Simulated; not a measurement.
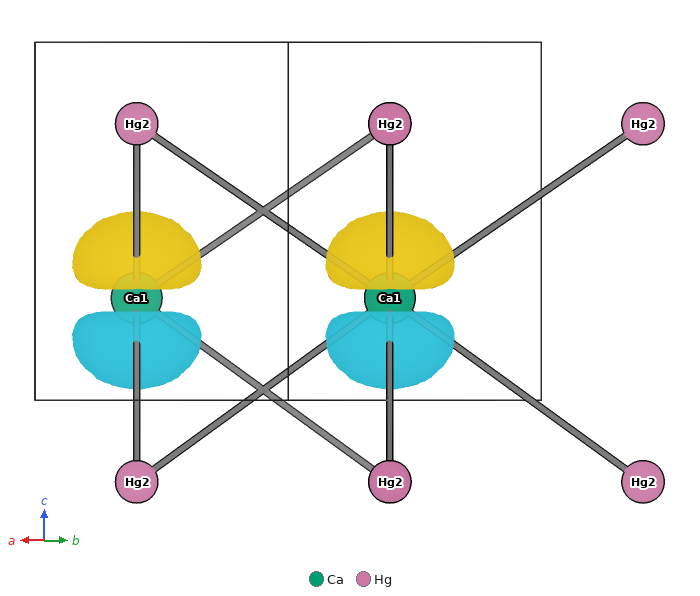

CaHg: one atom of the 2-atom cell (and its periodic copies) was moved a little. Density after less density before, yellow at +0.15 and cyan at −0.15 e/Å³, seen along [110]; cell a = 3.75 Å, b = 3.75 Å, c = 3.75 Å, α = 90.00°, β = 90.00°, γ = 90.00°. The lobes lie largely inside the PAW sphere, where the density is a smoothed one.

Space group Pm-3m. The cell comes from a database of computed structures, not from a measurement.

All numbers below come from an electronic-structure code, DFT PBE, scalar-relativistic, plane waves, PAW.

Which atom moved, and which way?

Answer. Ca1 moved towards the yellow lobe, upwards in the picture. In the run the shift was 0.05 Å along [0 0 1] in the axes of the cell drawn.

How much does the computed force on the atom change?

Answer. The force on it changes by 0.11 eV/Å along the move, against it: a stiffness of about 2.1 eV/Å² for this sublattice shift.

Run times: of two timed runs behind this (inputs of 2 atoms), the shorter took 15 s of wall time and the longer 34 s, on one thread of Arm Neoverse N1. The hosts were shared, and the program was a development build.
